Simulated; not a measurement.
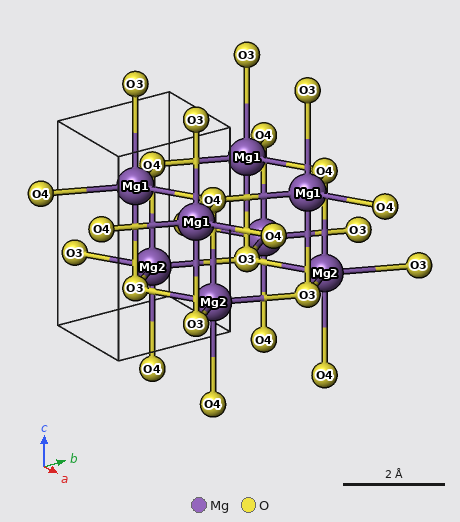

This is a symmetric starting cell of MgO. A ball-and-stick model of the cell of the calculation, repeated 2 × 2 × 1 with one cell outlined, seen slightly off an axis.

The calculation used DFT PBE, scalar-relativistic, plane waves, PAW. Settings: plane-wave cutoff 420 eV; k-point mesh 9 × 9 × 6; occupations gaussian; smearing width 0.02 eV; no spin polarisation.

Change: The cell is strained by +5.8 % along c and −0.2 % across it (volume +5.5 %), the atoms keeping their fractional coordinates. No relaxation follows. The starting cell wasn't computed here and needn't be at equilibrium, so the pressure needn't be due to the change alone.

> What is the effect?

Some distances before and after: Mg–O 2.089 → 2.211 Å. The space group stays P6_3/mmc (No. 194). The pressure is −1.8 GPa (not all of it need come from the change, since the unchanged cell can be under pressure at this level too). The principal stresses (compression positive) are −6.3 GPa along c and 0.4 GPa across it. All forces vanish by symmetry.

Drawn alike, the variant:

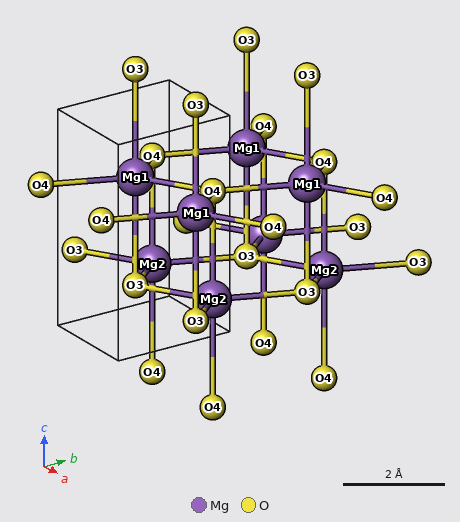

Run time: the PBE single point behind this (4 atoms in its input) took 2.4 s of wall time on one thread (processor not recorded). The program was a development build.
